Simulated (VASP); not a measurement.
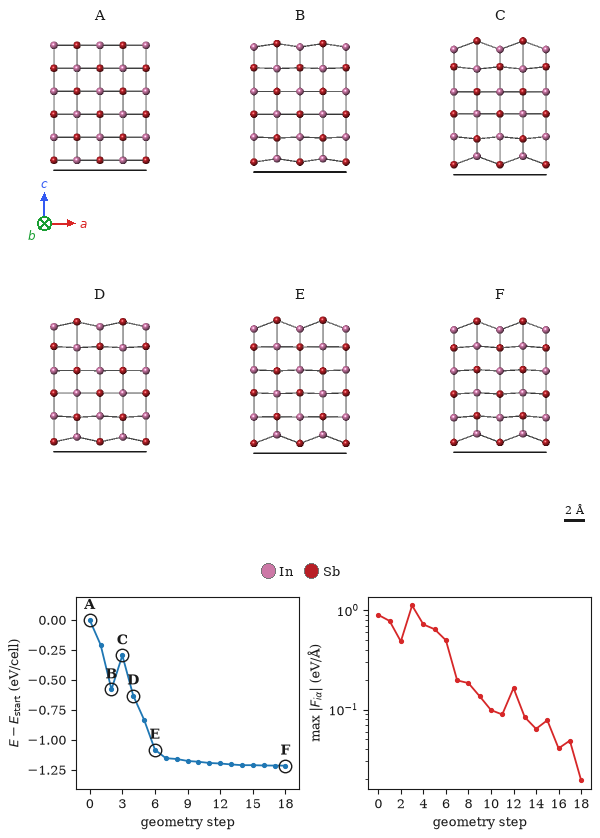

Frames of a relaxation of a slab of composition InSb, marked on the history of the run. The picture is a ball-and-stick view of the 2 × 1 repeat of the cell, outlined in the plane, without the vacuum, seen along the b axis.

The run lets the atoms move in a fixed cell.

Theory: VASP 6.6.1, Kohn-Sham DFT of a periodic cell, PBEsol, VASP PAW PBE potentials, recommended.

Input file:
```
ALGO     = Normal         # electronic algorithm
DIPOL    = 0.5 0.5 0.500
EDIFF    = 1E-6           # SCF threshold, eV
EDIFFG   = -0.02          # ionic threshold
ENCUT    = 520            # plane-wave cutoff, eV
GGA      = PS             # functional
IBRION   = 2              # ionic algorithm
IDIPOL   = 3            
ISIF     = 2              # what is computed and relaxed
ISMEAR   = 0              # smearing method
LASPH    = True           # aspherical terms in the spheres
LCHARG   = False          # write CHGCAR
LDIPOL   = True         
LREAL    = False          # projectors in reciprocal space
LWAVE    = False          # write WAVECAR
NELM     = 80             # most SCF steps
NSW      = 80             # ionic steps
PREC     = Accurate       # precision mode
SIGMA    = 0.03           # smearing width, eV
```

Command:
```bash
cat potpaw_PBE.64/In_d/POTCAR potpaw_PBE.64/Sb/POTCAR > POTCAR
mpirun -np 4 vasp_std > vasp.out
```

**Describe the path.**

Over 18 geometry steps the energy falls by 1.215 eV per cell of the calculation. The largest force component goes from 0.9 to 0.019 eV/Å. The largest moves relative to the layer's centre, 0.68 Å, are those of In atoms. Largest moves by element: In 0.68 Å, Sb 0.33 Å. The lattice vectors keep their values. Near-neighbour distances that change, for instance: In–Sb 2.824 → 2.847 Å, In–Sb 2.824 → 2.802 Å. Bond angles that change, for instance: In–Sb–In 109.5° → 87.9°, Sb–In–Sb 109.5° → 124.6°, In–Sb–In 109.5° → 94.5°. From step 0 to 2: In atoms move most (0.21 Å), energy −0.579 eV per cell of the calculation. From step 2 to 3: In atoms move most (0.31 Å), energy +0.284 eV per cell of the calculation. From step 3 to 4: In atoms move most (0.22 Å), energy −0.334 eV per cell of the calculation. From step 4 to 6: In atoms move most (0.29 Å), energy −0.452 eV per cell of the calculation. From step 6 to 18: Sb atoms move most (0.14 Å), energy −0.133 eV per cell of the calculation.

| step | E − E(0), meV/atom | largest force component, eV/Å |
| --- | --- | --- |
| 0 | 0.00 | 0.9000 |
| 1 | -17.20 | 0.7827 |
| 2 | -48.24 | 0.4863 |
| 3 | -24.59 | 1.1197 |
| 4 | -52.46 | 0.7215 |
| 5 | -69.31 | 0.6450 |
| 6 | -90.16 | 0.4993 |
| 7 | -96.02 | 0.1969 |
| 8 | -96.59 | 0.1849 |
| 9 | -97.94 | 0.1361 |
| 10 | -98.51 | 0.0989 |
| 11 | -99.35 | 0.0892 |
| 12 | -99.72 | 0.1648 |
| 13 | -100.37 | 0.0838 |
| 14 | -100.88 | 0.0640 |
| 15 | -100.89 | 0.0780 |
| 16 | -101.09 | 0.0406 |
| 17 | -101.15 | 0.0486 |
| 18 | -101.23 | 0.0194 |

The PBEsol relaxation behind this (12 atoms in its input) took 34 min of wall time on 4 MPI ranks of Intel Xeon 6975P-C (Granite Rapids). The host was shared, so the time is rough.
